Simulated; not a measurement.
**Two runs on Al$_{2}$O$_{3}$**

System: Al$_{2}$O$_{3}$ (P1, 5 atoms in the cell).
Method of the first run: DFT PBEsol, scalar-relativistic, plane waves, PAW, no spin polarisation.

The structure derives from a Materials Project entry. Text and figures count atoms from 1; the logs count them from 0 in places.

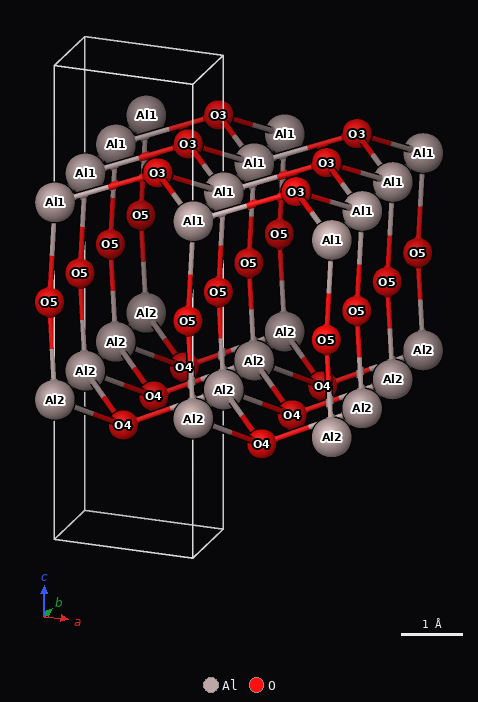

The input geometry (ball-and-stick view of the cell of the calculation, set on other vectors, repeated 2 × 3 × 1, seen at an oblique angle; atoms are numbered from 1 in the order of the input).

Input, the first run:
```yaml
crystal:
  lattice:
    - [2.9885025275, 0.0, 0.0]
    - [-1.4942512638, 2.5881191081, 0.0]
    - [0.0, 0.0, 7.9726373128]
  atoms:
    - { symbol: Al, position: [0.036752193, 0.0260462961, 0.2868140689] }
    - { symbol: Al, position: [-0.0067283593, -0.0086972564, 0.7059583833] }
    - { symbol: O, position: [0.3431825193, 0.6685334512, 0.2199322699] }
    - { symbol: O, position: [0.6633579162, 0.3153289239, 0.7866066234] }
    - { symbol: O, position: [-0.0365642692, -0.0012114148, 0.5006886545] }
basis:
  ecutwfc: 420
kpoints:
  mp_grid: { grid: [12, 12, 4] }
hamiltonian:
  xc: pbesol
scf:
  occupations: { method: gaussian, width: 0.05 }
output:
  forces: true
  stress: true
  eigenvalues: true
```

Launched with:
```bash
dft run input.yaml --threads 1 --pin off --max-ram 2560MiB --backend cpu --events-out ev --progress --plain --runs-dir out
```

Hardware: 1 thread of Arm Neoverse V2, 112 GiB of memory available, shared host.

Output, shortened to warnings, some set-up lines, iterations and results (the first run):
```
Basis set: ecut = 420 eV, 1167 PW (Γ), exchange–correlation on 40×40×108 points (8 copies of the dense FFT grid, shifted against one another)
Symmetry: 1 space group operations
k-points: 292 of 576 (time reversal used)
Initial density: superposition of atomic densities (neutral atoms: chi_scale 0, normalization atom), corrected by the library's trained network
[...]
SCF iter   1: F=—  HF=-2737.771719 eV  |F-HF|=—  |Δ(HF+E_count)|=         —  Δρ=1.36e-2  dr2=9.54e-2  ethr=1.77e-3  ⟨swp⟩=6.1  Hψ=29859  notcnv=0
SCF iter   2: F=—  HF=-2737.749947 eV  |F-HF|=—  |Δ(HF+E_count)|=   2.18e-2  Δρ=6.50e-3  dr2=1.73e-2  ethr=3.97e-4  ⟨swp⟩=2.1  Hψ=11332  notcnv=0  defer=292
SCF iter   3: F=—  HF=-2737.744896 eV  |F-HF|=—  |Δ(HF+E_count)|=   5.05e-3  Δρ=8.58e-4  dr2=2.54e-4  ethr=7.21e-5  ⟨swp⟩=2.0  Hψ=8464  notcnv=0
SCF iter   4: F=—  HF=-2737.745104 eV  |F-HF|=—  |Δ(HF+E_count)|=   2.08e-4  Δρ=3.62e-4  dr2=7.21e-5  ethr=1.06e-6  ⟨swp⟩=2.3  Hψ=7922  notcnv=0
SCF iter   5: F=—  HF=-2737.744886 eV  |F-HF|=—  |Δ(HF+E_count)|=   2.18e-4  Δρ=1.16e-4  dr2=4.98e-6  ethr=3.00e-7  ⟨swp⟩=2.0  Hψ=7338  notcnv=0
SCF iter   6: F=—  HF=-2737.744887 eV  |F-HF|=—  |Δ(HF+E_count)|=   3.69e-7  Δρ=2.49e-5  dr2=2.78e-7  ethr=2.07e-8  ⟨swp⟩=2.1  Hψ=7520  notcnv=0
SCF iter   7: F=-2737.744887 eV  HF=-2737.744887 eV  |F-HF|=1.31e-8  |Δ(HF+E_count)|=   1.74e-7  Δρ=1.27e-5  dr2=6.00e-8  ethr=4.17e-10  ⟨swp⟩=6.1  Hψ=22377  notcnv=0
SCF 1 converged in 7 iterations: F = -2737.744887 eV  dr2 = 6.00e-8
SCF converged after 7 iterations
Free energy (F): -2737.744887 eV
Harris-Foulkes:  -2737.744887 eV  (|F-HF|=1.31e-8)
Internal energy: -2737.744887 eV  (E = F + TS)
E sigma→0 (E₀):  -2737.744887 eV
Fermi energy:    5.735611 eV
--- Per-component energies (eV) ---
  E_band       = -70.125677
  E_kinetic    = 581.889374
  E_local      = -1477.231971  (includes V_loc(G=0)·N_el)
  E_nonlocal   = 165.253340
  E_hartree    = 559.184604
  E_xc         = -299.523056
  E_vxc        = -341.485474  (∫ρ·V_xc dr)
  E_paw        = -1368.905999  (= ΣΔE_a)
  E_vpaw       = -116.926909  (= ΣTr[D̂ρ^β])
  E_aug_tail   = 0.007550  (compensation charges beyond the density's cutoff)
  E_ewald      = -898.562870
  E_core_change = 0.144142  (= ΣΔE_core)
  E_smearing   = -0.000000  (= −TS)
  E_closure    = -0.000000  (closes the sum)
  Σ components = -2737.744887   (vs F -2737.744887, Δ=0.00e0)
--- Forces (eV/Å), atoms counted from 1 ---
  atom   1  Al    -0.55600856    -1.06380275     1.62817502
  atom   2  Al     0.41056450    -0.30833614     1.31055701
  atom   3  O      0.43750748     1.02236789    -0.65074893
  atom   4  O     -0.38867131     0.32637585    -0.36109785
  atom   5  O      0.09660462     0.02338609    -1.92689992
  max |Σ_I F_I| component: 1.47e-5 eV/Å
--- Stress (GPa, compression-positive) ---
       -0.276981      -1.261058      -0.620850
       -1.261045       1.904556      -0.601504
       -0.620842      -0.601507      -0.109259
  P = ⅓ Tr σ = 0.5061 GPa (5.061 kbar)
```

The input of the second run differs as follows (lines with − go, lines with + come):
```diff
-  ecutwfc: 420
+  ecutwfc: "22.0 Ry"
+  convergence: { dr2_threshold: 1.0e-09 }
```

What does this change do to the results?

The free energy of the second run is 288.6 meV per atom higher, which comes mainly from the change of cutoff or grids; a solver setting shouldn't move a converged energy. The gap on the mesh goes from 2.32 to 2.24 eV. The pressure goes from 0.51 to 1.21 GPa. More plane waves can only lower the energy of a fixed Hamiltonian, so the higher cutoff gives the lower value. The SCF takes 10 iterations against 7. The plane waves at Γ go from 1167 to 713. On the same kind of shared host the second run took about 0.69 times as long.

Output, shortened to warnings, some set-up lines, iterations and results (the second run):
```
Warning: basis.ecutwfc = 299.325248705868 eV is below the records' recommended 420 eV, and the density's cutoff is lower with it unless basis.ecutrho_ratio is high enough to keep the records' density cutoff: compare with a run at a higher cutoff
Warning: output.stress: scf.convergence.dr2_threshold = 1e-9 eV is looser than the 5e-10 eV advised for a printed stress (1e-10 eV for each atom of the cell: 5). What an SCF threshold leaves in a stress goes as its square root, and in the free energy as the threshold itself, and one threshold admits the most on a small cell: of the crystals measured, under no hybrid functional and no lock of the …
Basis set: ecut = 299.325248705868 eV, 713 PW (Γ), exchange–correlation on 36×36×90 points (8 copies of the dense FFT grid, shifted against one another)
Symmetry: 1 space group operations
k-points: 292 of 576 (time reversal used)
Initial density: superposition of atomic densities (neutral atoms: chi_scale 0, normalization atom), corrected by the library's trained network
[...]
SCF iter   1: F=—  HF=-2736.363022 eV  |F-HF|=—  |Δ(HF+E_count)|=         —  Δρ=2.83e-2  dr2=2.42e-1  ethr=1.77e-3  ⟨swp⟩=6.0  Hψ=29590  notcnv=0
SCF iter   2: F=—  HF=-2736.311249 eV  |F-HF|=—  |Δ(HF+E_count)|=   5.18e-2  Δρ=1.12e-2  dr2=5.45e-2  ethr=1.01e-3  ⟨swp⟩=2.2  Hψ=11637  notcnv=0  defer=292
SCF iter   3: F=—  HF=-2736.299752 eV  |F-HF|=—  |Δ(HF+E_count)|=   1.15e-2  Δρ=4.71e-3  dr2=2.15e-3  ethr=2.27e-4  ⟨swp⟩=2.0  Hψ=8446  notcnv=0
SCF iter   4: F=—  HF=-2736.302224 eV  |F-HF|=—  |Δ(HF+E_count)|=   2.47e-3  Δρ=5.97e-4  dr2=1.86e-4  ethr=8.95e-6  ⟨swp⟩=2.2  Hψ=7359  notcnv=0
SCF iter   5: F=—  HF=-2736.302193 eV  |F-HF|=—  |Δ(HF+E_count)|=   3.17e-5  Δρ=2.32e-4  dr2=1.69e-5  ethr=7.76e-7  ⟨swp⟩=2.0  Hψ=7194  notcnv=0
SCF iter   6: F=—  HF=-2736.301794 eV  |F-HF|=—  |Δ(HF+E_count)|=   3.99e-4  Δρ=9.99e-5  dr2=4.56e-6  ethr=7.05e-8  ⟨swp⟩=2.0  Hψ=7592  notcnv=0
SCF iter   7: F=—  HF=-2736.301793 eV  |F-HF|=—  |Δ(HF+E_count)|=   3.37e-7  Δρ=2.33e-5  dr2=2.10e-7  ethr=1.90e-8  ⟨swp⟩=2.0  Hψ=7242  notcnv=0
SCF iter   8: F=—  HF=-2736.301793 eV  |F-HF|=—  |Δ(HF+E_count)|=   3.88e-7  Δρ=6.36e-6  dr2=1.62e-8  ethr=8.76e-10  ⟨swp⟩=2.0  Hψ=7318  notcnv=0
SCF iter   9: F=—  HF=-2736.301793 eV  |F-HF|=—  |Δ(HF+E_count)|=   2.78e-9  Δρ=2.16e-6  dr2=1.05e-9  ethr=6.77e-11  ⟨swp⟩=3.0  Hψ=8774  notcnv=0
SCF iter  10: F=-2736.301793 eV  HF=-2736.301793 eV  |F-HF|=1.91e-11  |Δ(HF+E_count)|=  3.43e-10  Δρ=4.18e-7  dr2=7.09e-11  ethr=4.17e-12  ⟨swp⟩=4.0  Hψ=15633  notcnv=0
SCF 1 converged in 10 iterations: F = -2736.301793 eV  dr2 = 7.09e-11
SCF converged after 10 iterations
Free energy (F): -2736.301793 eV
Harris-Foulkes:  -2736.301793 eV  (|F-HF|=1.91e-11)
Internal energy: -2736.301793 eV  (E = F + TS)
E sigma→0 (E₀):  -2736.301793 eV
Fermi energy:    5.725516 eV
--- Per-component energies (eV) ---
  E_band       = -70.594132
  E_kinetic    = 591.142292
  E_local      = -1475.494222  (includes V_loc(G=0)·N_el)
  E_nonlocal   = 156.787911
  E_hartree    = 557.965718
  E_xc         = -302.084354
  E_vxc        = -344.824478  (∫ρ·V_xc dr)
  E_paw        = -1366.229341  (= ΣΔE_a)
  E_vpaw       = -114.166063  (= ΣTr[D̂ρ^β])
  E_aug_tail   = 0.028932  (compensation charges beyond the density's cutoff)
  E_ewald      = -898.562870
  E_core_change = 0.144142  (= ΣΔE_core)
  E_smearing   = -0.000000  (= −TS)
  E_closure    = -0.000000  (closes the sum)
  Σ components = -2736.301793   (vs F -2736.301793, Δ=0.00e0)
--- Forces (eV/Å), atoms counted from 1 ---
  atom   1  Al    -0.58892297    -1.12756065     1.56752624
  atom   2  Al     0.44230773    -0.33319291     1.42243241
  atom   3  O      0.49922891     1.09289720    -0.65869718
  atom   4  O     -0.39395105     0.34072584    -0.35611269
  atom   5  O      0.04132892     0.02714163    -1.97579153
  max |Σ_I F_I| component: 6.43e-4 eV/Å
--- Stress (GPa, compression-positive) ---
        0.373043      -1.430255      -0.730182
       -1.430241       2.781194      -0.752370
       -0.730176      -0.752372       0.467154
  P = ⅓ Tr σ = 1.2071 GPa (12.071 kbar)
```

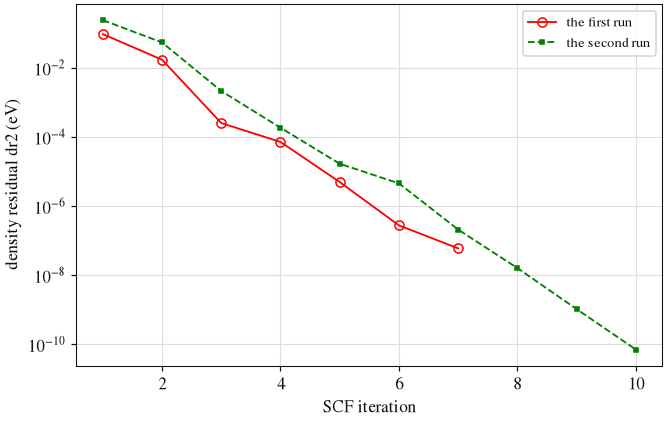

Convergence of the two runs: density residual dr2 against the SCF iteration. The first run takes 7 iterations in all, and the second run takes 10.

The two runs side by side:

| quantity | the first run | the second run |
| --- | --- | --- |
| outcome | converged | converged |
| free energy per atom (eV) | −547.5490 | −547.2604 |
| gap on the mesh (eV) | 2.32 | 2.24 |
| pressure (GPa) | 0.51 | 1.21 |
| largest force (eV/Å) | 2.023 | 2.019 |
| SCF iterations | 7 | 10 |
| irreducible k-points | 292 | 292 |
| plane waves at Γ | 1167 | 713 |
| wall time (shared host) | 27 s | 18 s |

For the second run: These settings are looser than, or depart from, a standard set-up, so the numbers are not reference values for this system. Warnings: the cutoff is below the recommended one; the SCF threshold is looser than advised for the printed stress.
